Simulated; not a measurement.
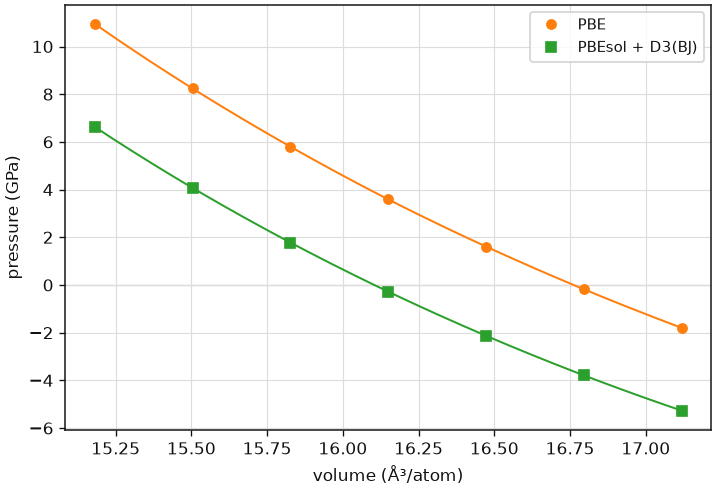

The plot gives the computed pressure against volume, with one curve for each functional, for ScF₃ (space group Pm-3m).

Method: plane-wave DFT, no spin polarisation; energies at scaled volumes of the given cell, shape and fractions fixed, counted from the fit's minimum, third-order Birch-Murnaghan fit. All runs: no spin polarisation.

```json
{"setting": "k mesh", "value": "7×7×7"}
{"setting": "occupations", "value": "Fermi–Dirac"}
{"setting": "smearing width", "value": "0.05 eV"}
```

Settings that differ: PBE: density cutoff 4030 eV, wave cutoff 1010 eV, potentials SPMS NC; PBEsol + D3(BJ): density cutoff 1680 eV, wave cutoff 420 eV, potentials built-in PAW.

Order the curves by fitted equilibrium volume, smallest first.

PBEsol + D3(BJ) 16.105, PBE 16.762 Å³/atom.

Order the curves by fitted bulk modulus, smallest first.

PBE 89.3, PBEsol + D3(BJ) 98.9 GPa.

For PBE: read off the course of the pressure.

It falls from 10.95 GPa at volume 15.18 Å³/atom to −1.80 GPa at 17.12 Å³/atom, and changes sign near 16.76 Å³/atom.

Timing: 16 timed runs behind this (inputs of 4 atoms) took 0.68 to 17 s of wall time each (median 2 s), on 2 threads of Intel Xeon at 2.6 GHz (Ice Lake). For example: PBEsol+D3(BJ) single point (7 runs), 0.68 to 0.91 s each; PBE equation of state, 17 s. This isn't a like-for-like benchmark. The hosts were shared, and the program was a development build.
